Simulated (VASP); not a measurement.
**Optical-spectrum calculation, with input and output: IrW (part 2 of 4)**

The same run, continued: IrW (Pmma, 4 atoms in the cell); Kohn-Sham DFT of a periodic cell, PBE, spin-orbit coupling, VASP PAW PBE potentials, minimal, no spin polarisation (VASP 6.6.1); cutoff 500 eV, 5×7×5 k-mesh, Gaussian smearing of 0.05 eV. The structure derives from an entry of the Crystallography Open Database.

Geometry of the input (Å; fractional positions):
```
4.4520  0.0000  0.0000
0.0000  2.7600  0.0000
0.0000  0.0000  4.8110
Ir 0.7500  0.5000  0.3330
Ir 0.2500  0.5000  0.6670
W  0.7500  0.0000  0.8330
W  0.2500  0.0000  0.1670
```

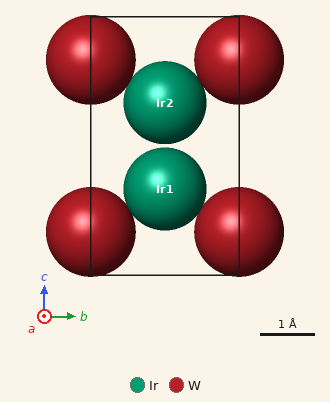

*The structure (spheres-only view of the cell of the calculation, along the a axis; atoms are numbered from 1 in the order of the input).*

Parts of OUTCAR, continued
```
 k-point     3 :       0.4000    0.0000    0.0000
  band No.  band energies     occupation
      1       0.3894      1.00000
      2       0.3894      1.00000
      3       1.4967      1.00000
      4       1.4967      1.00000
      5       2.0328      1.00000
      6       2.0328      1.00000
      7       2.5042      1.00000
      8       2.5042      1.00000
      9       3.7861      1.00000
     10       3.7861      1.00000
     11       4.1282      1.00000
     12       4.1282      1.00000
     13       5.7951      1.00000
     14       5.7951      1.00000
     15       5.9356      1.00000
     16       5.9356      1.00000
     17       6.1626      1.00000
     18       6.1626      1.00000
     19       6.3022      1.00000
     20       6.3022      1.00000
     21       6.8926      1.00000
     22       6.8926      1.00000
     23       6.9947      1.00000
     24       6.9947      1.00000
     25       7.4161      1.00000
     26       7.4161      1.00000
     27       8.2272      1.00000
     28       8.2272      1.00000
     29       8.4272      1.00000
     30       8.4272      1.00000
     31       9.9426      0.00000
     32       9.9426      0.00000
     33      10.1502      0.00000
     34      10.1502      0.00000
     35      10.7045      0.00000
     36      10.7045      0.00000
     37      11.4242      0.00000
     38      11.4242      0.00000
     39      11.5784      0.00000
     40      11.5784      0.00000
     41      12.6058      0.00000
     42      12.6058      0.00000

 k-point     4 :       0.0000    0.1429    0.0000
  band No.  band energies     occupation
      1      -0.6341      1.00000
      2      -0.6341      1.00000
      3       2.3776      1.00000
      4       2.3776      1.00000
      5       2.9924      1.00000
      6       2.9924      1.00000
      7       3.1121      1.00000
      8       3.1121      1.00000
      9       3.1391      1.00000
     10       3.1391      1.00000
     11       5.3928      1.00000
     12       5.3928      1.00000
     13       5.5823      1.00000
     14       5.5823      1.00000
     15       5.7544      1.00000
     16       5.7544      1.00000
     17       6.3550      1.00000
     18       6.3550      1.00000
     19       6.6249      1.00000
     20       6.6249      1.00000
     21       6.8541      1.00000
     22       6.8541      1.00000
     23       7.1867      1.00000
     24       7.1867      1.00000
     25       7.5850      1.00000
     26       7.5850      1.00000
     27       7.6589      1.00000
     28       7.6589      1.00000
     29       8.2719      1.00000
     30       8.2719      1.00000
     31       8.4465      1.00000
     32       8.4465      1.00000
     33       8.7095      0.98370
     34       8.7095      0.98370
     35      11.7252      0.00000
     36      11.7252      0.00000
     37      11.8949      0.00000
     38      11.8949      0.00000
     39      12.2306      0.00000
     40      12.2306      0.00000
     41      12.7052      0.00000
     42      12.7052      0.00000

 k-point     5 :       0.2000    0.1429    0.0000
  band No.  band energies     occupation
      1      -0.2057      1.00000
      2      -0.2057      1.00000
      3       2.3863      1.00000
      4       2.3863      1.00000
      5       2.5090      1.00000
      6       2.5090      1.00000
      7       3.1645      1.00000
      8       3.1645      1.00000
      9       4.1326      1.00000
     10       4.1326      1.00000
     11       4.5729      1.00000
     12       4.5729      1.00000
     13       5.3774      1.00000
     14       5.3774      1.00000
     15       5.6218      1.00000
     16       5.6218      1.00000
     17       6.1109      1.00000
     18       6.1109      1.00000
     19       6.3538      1.00000
     20       6.3538      1.00000
     21       6.7604      1.00000
     22       6.7604      1.00000
     23       7.3104      1.00000
     24       7.3104      1.00000
     25       7.5131      1.00000
     26       7.5131      1.00000
     27       7.9741      1.00000
     28       7.9741      1.00000
     29       8.4615      1.00000
     30       8.4615      1.00000
     31       8.4919      1.00000
     32       8.4919      1.00000
     33       9.1764      0.00000
     34       9.1764      0.00000
     35      11.3946      0.00000
     36      11.3946      0.00000
     37      11.5760      0.00000
     38      11.5760      0.00000
     39      11.8729      0.00000
     40      11.8729      0.00000
     41      12.7491      0.00000
     42      12.7491      0.00000

 [... the levels of 18 k-points are left out ...]

 k-point    24 :       0.4000    0.4286    0.2000
  band No.  band energies     occupation
      1       2.4226      1.00000
      2       2.4226      1.00000
      3       2.7118      1.00000
      4       2.7118      1.00000
      5       2.9951      1.00000
      6       2.9951      1.00000
      7       3.3534      1.00000
      8       3.3534      1.00000
      9       4.1670      1.00000
     10       4.1670      1.00000
     11       4.2997      1.00000
     12       4.2997      1.00000
     13       4.7475      1.00000
     14       4.7475      1.00000
     15       5.0407      1.00000
     16       5.0407      1.00000
     17       5.6490      1.00000
     18       5.6490      1.00000
     19       6.7595      1.00000
     20       6.7595      1.00000
     21       7.0089      1.00000
     22       7.0089      1.00000
     23       7.3794      1.00000
     24       7.3794      1.00000
     25       7.8634      1.00000
     26       7.8634      1.00000
     27       8.4120      1.00000
     28       8.4120      1.00000
     29       8.8612      0.01560
     30       8.8612      0.01560
     31       9.6772      0.00000
     32       9.6772      0.00000
     33      10.6342      0.00000
     34      10.6342      0.00000
     35      11.0067      0.00000
     36      11.0067      0.00000
     37      11.9703      0.00000
     38      11.9703      0.00000
     39      12.6700      0.00000
     40      12.6700      0.00000
     41      13.4243      0.00000
     42      13.4243      0.00000

 [... further k-points ...]

 [bands above 42 left out]

------------------------ aborting loop because EDIFF is reached ----------------------------------------

  FORCE on cell =-STRESS in cart. coord.  units (eV):
  Direction    XX          YY          ZZ          XY          YZ          ZX
  --------------------------------------------------------------------------------------
  -------------------------------------------------------------------------------------
  Total        2.2040469      2.0863440      2.9654744      0.0000000      0.0000000      0.0000000
  in kB       59.7354066     56.5453509     80.3720724      0.0000000      0.0000000      0.0000000
  external PRESSURE =      65.5509433 kB  Pullay stress =       0.0000000 kB

 VOLUME and BASIS-vectors are now :
 -----------------------------------------------------------------------------
  energy-cutoff  :      500.00
  volume of cell :       59.12
      direct lattice vectors                 reciprocal lattice vectors
     4.452000000  0.000000000  0.000000000     0.224618149  0.000000000  0.000000000
     0.000000000  2.760000000  0.000000000     0.000000000  0.362318841  0.000000000
     0.000000000  0.000000000  4.811000000     0.000000000  0.000000000  0.207856994

 POSITION                                       TOTAL-FORCE (eV/Angst)
 -----------------------------------------------------------------------------------
      3.33900      1.38000      1.60206         0.000000      0.000000     -0.852744
      1.11300      1.38000      3.20894         0.000000     -0.000000      0.852744
      3.33900      0.00000      4.00756         0.000000      0.000000     -0.264715
      1.11300      0.00000      0.80344         0.000000      0.000000      0.264715
 -----------------------------------------------------------------------------------
    total drift:                                0.000000      0.000000      0.000000

  FREE ENERGIE OF THE ION-ELECTRON SYSTEM (eV)
  ---------------------------------------------------
  free  energy   TOTEN  =       -46.1072214792 eV

  energy  without entropy=      -46.1036861235  energy(sigma->0) =      -46.10545380

 electrical conductivity sigma (Mega S m-1) (frequency dependency in vasprun.xml)
  --------------------------------------------------------------------------------------
       0.078       0.000       0.000
       0.000       0.093       0.000
       0.000       0.000       0.162

  frequency dependent IMAGINARY DIELECTRIC FUNCTION (independent particle, no local field effects) density-density
     E(ev)      X         Y         Z        XY        YZ        ZX
  --------------------------------------------------------------------------------------------------------------
     0.00000     0.00000     0.00000     0.00000     0.00000     0.00000     0.00000
     0.54471    35.93457    19.03194    40.83725     0.00000     0.00000    -0.00000
     1.08941    21.16447    26.34080    20.31515     0.00000     0.00000    -0.00000
     1.63412    19.53101    29.62187    14.63924     0.00000     0.00000    -0.00000
     2.17883    24.78930    32.82912    15.21680     0.00000     0.00000     0.00000
     2.72353    26.65274    27.03096    24.66275     0.00000     0.00000    -0.00000
     3.26824    27.37730    25.83035    31.42323     0.00000     0.00000    -0.00000
     3.81295    21.49475    21.56389    29.69508     0.00000     0.00000     0.00000
     4.35765    17.92763    19.55131    24.66108     0.00000     0.00000    -0.00000
     4.90236    16.91169    15.87057    20.08835     0.00000     0.00000    -0.00000
     5.44706    12.29721    13.12077    13.13705     0.00000     0.00000    -0.00000
     5.99177    10.59734     9.25221     8.31827     0.00000     0.00000     0.00000
     6.53648     8.38957     9.06571     7.25915     0.00000     0.00000     0.00000
     7.08118     6.23109     7.70096     6.51564     0.00000     0.00000     0.00000
     7.62589     5.07936     5.27587     5.60801     0.00000     0.00000     0.00000
     8.17060     5.03568     4.39937     3.74570     0.00000     0.00000     0.00000
     8.71530     6.28851     3.68063     3.39396     0.00000     0.00000     0.00000
     9.26001     4.04739     3.42186     3.03250     0.00000     0.00000    -0.00000
     9.80472     4.71056     3.38210     4.84830     0.00000     0.00000    -0.00000
    10.34942     3.66994     3.04921     4.49203     0.00000     0.00000    -0.00000
    10.89413     3.04974     3.42454     4.54927     0.00000     0.00000     0.00000
    11.43884     3.75003     3.88482     3.41971     0.00000     0.00000    -0.00000
    11.98354     3.40339     2.46885     3.82908     0.00000     0.00000    -0.00000
    12.52825     2.35492     2.32931     2.58617     0.00000     0.00000     0.00000
    13.07296     2.74195     2.06288     2.52245     0.00000     0.00000    -0.00000
    13.61766     2.81642     2.32368     2.11714     0.00000     0.00000     0.00000
    14.16237     2.10162     2.52018     1.90279     0.00000     0.00000     0.00000
    14.70707     2.67450     1.76209     1.73308     0.00000     0.00000     0.00000
    15.25178     2.53356     1.73180     2.08947     0.00000     0.00000    -0.00000
    15.79649     2.83498     2.14145     2.58301     0.00000     0.00000     0.00000
    16.34119     2.80915     2.89650     3.32055     0.00000     0.00000    -0.00000
    16.88590     2.79020     3.36672     3.05975     0.00000     0.00000    -0.00000
    17.43061     2.76381     3.01968     3.47960     0.00000     0.00000    -0.00000
    17.97531     3.02909     3.23573     3.13441     0.00000     0.00000    -0.00000
    18.52002     2.41555     3.54300     3.08077     0.00000     0.00000     0.00000
    19.06473     2.25395     2.89692     2.70451     0.00000     0.00000     0.00000
    19.60943     2.15824     2.17878     2.28916     0.00000     0.00000     0.00000
    20.15414     2.10977     1.71212     1.67306     0.00000     0.00000     0.00000
    20.69885     1.74297     1.34918     1.35844     0.00000     0.00000     0.00000
    21.24355     1.49763     1.32958     1.17823     0.00000     0.00000     0.00000
    21.78826     1.23249     1.29067     1.12876     0.00000     0.00000     0.00000
    22.33297     1.18584     1.13813     1.28281     0.00000     0.00000    -0.00000
    22.87767     1.02024     1.21661     1.08656     0.00000     0.00000     0.00000
    23.42238     0.74899     1.22311     1.03414     0.00000     0.00000    -0.00000
    23.96709     0.76367     1.05924     0.97889     0.00000     0.00000     0.00000
    24.51179     0.79902     0.82213     0.79889     0.00000     0.00000    -0.00000
    25.05650     0.57651     0.76204     0.75151     0.00000     0.00000     0.00000
    25.60120     0.59554     0.70395     0.64016     0.00000     0.00000    -0.00000
    26.14591     0.50382     0.60037     0.53813     0.00000     0.00000     0.00000
    26.69062     0.45735     0.55503     0.61106     0.00000     0.00000     0.00000
    27.23532     0.46222     0.44580     0.45879     0.00000     0.00000    -0.00000
    27.78003     0.50283     0.51448     0.48920     0.00000     0.00000     0.00000
    28.32474     0.49379     0.53216     0.46186     0.00000     0.00000    -0.00000
    28.86944     0.50556     0.46457     0.45198     0.00000     0.00000    -0.00000
    29.41415     0.51746     0.43258     0.54185     0.00000     0.00000     0.00000
    29.95886     0.45305     0.43716     0.46668     0.00000     0.00000    -0.00000
    30.50356     0.43099     0.43230     0.45377     0.00000     0.00000     0.00000
    31.04827     0.44898     0.36728     0.42994     0.00000     0.00000    -0.00000
    31.59298     0.36642     0.38304     0.40687     0.00000     0.00000     0.00000
    32.13768     0.38429     0.36531     0.37906     0.00000     0.00000     0.00000
    32.68239     0.41895     0.38886     0.39330     0.00000     0.00000    -0.00000
    33.22710     0.53316     0.55921     0.53507     0.00000     0.00000     0.00000
    33.77180     0.77861     0.81714     0.73834     0.00000     0.00000     0.00000
    34.31651     0.76597     0.75579     0.78817     0.00000     0.00000    -0.00000
    34.86121     0.85525     0.83251     0.79008     0.00000     0.00000     0.00000
    35.40592     0.97074     1.00016     1.03394     0.00000     0.00000    -0.00000
    35.95063     1.01265     0.96413     0.90043     0.00000     0.00000     0.00000
    36.49533     0.81282     0.87237     0.89515     0.00000     0.00000     0.00000
    37.04004     0.79280     0.86545     0.93054     0.00000     0.00000    -0.00000
    37.58475     0.85722     0.96847     1.03305     0.00000     0.00000    -0.00000
    38.12945     0.84559     0.70621     0.64012     0.00000     0.00000    -0.00000
    38.67416     0.83903     0.78384     0.76031     0.00000     0.00000     0.00000
    39.21887     0.59253     0.57443     0.64500     0.00000     0.00000     0.00000
    39.76357     0.39779     0.35888     0.40884     0.00000     0.00000    -0.00000
    40.30828     0.21269     0.18330     0.14256     0.00000     0.00000    -0.00000
    40.85299     0.13506     0.12584     0.13406     0.00000     0.00000    -0.00000
    41.39769     0.07825     0.09561     0.09452     0.00000     0.00000    -0.00000
    41.94240     0.05594     0.05029     0.04903     0.00000     0.00000     0.00000
    42.48711     0.02767     0.02356     0.02577     0.00000     0.00000    -0.00000
    43.03181     0.01260     0.01335     0.01732     0.00000     0.00000    -0.00000
    43.57652     0.00934     0.00954     0.01014     0.00000     0.00000     0.00000
    44.12122     0.00726     0.00713     0.00734     0.00000     0.00000     0.00000
    44.66593     0.00723     0.00671     0.00669     0.00000     0.00000    -0.00000
    45.21064     0.00554     0.00562     0.00568     0.00000     0.00000     0.00000
    45.75534     0.00477     0.00472     0.00478     0.00000     0.00000     0.00000
    46.30005     0.00431     0.00427     0.00433     0.00000     0.00000     0.00000
    46.84476     0.00394     0.00390     0.00396     0.00000     0.00000     0.00000
    47.38946     0.00363     0.00360     0.00365     0.00000     0.00000     0.00000
    47.93417     0.00336     0.00333     0.00338     0.00000     0.00000     0.00000
    48.47888     0.00312     0.00311     0.00315     0.00000     0.00000     0.00000
    49.02358     0.00292     0.00290     0.00294     0.00000     0.00000     0.00000
    49.56829     0.00274     0.00272     0.00276     0.00000     0.00000     0.00000
    50.11300     0.00258     0.00256     0.00260     0.00000     0.00000     0.00000
    50.65770     0.00243     0.00242     0.00245     0.00000     0.00000     0.00000
    51.20241     0.00230     0.00229     0.00232     0.00000     0.00000     0.00000
    51.74712     0.00218     0.00217     0.00220     0.00000     0.00000     0.00000
    52.29182     0.00207     0.00206     0.00209     0.00000     0.00000     0.00000
    52.83653     0.00196     0.00196     0.00199     0.00000     0.00000     0.00000
    53.38123     0.00187     0.00187     0.00189     0.00000     0.00000     0.00000
    53.92594     0.00178     0.00178     0.00181     0.00000     0.00000     0.00000
```

Timing: the VASP run behind this (4 atoms in its input) took 6.5 min of wall time on one MPI rank of AMD EPYC 7R13 (Zen 3). Launch command: `mpirun -np 1 vasp_ncl > vasp.out`. The host was shared with other jobs.
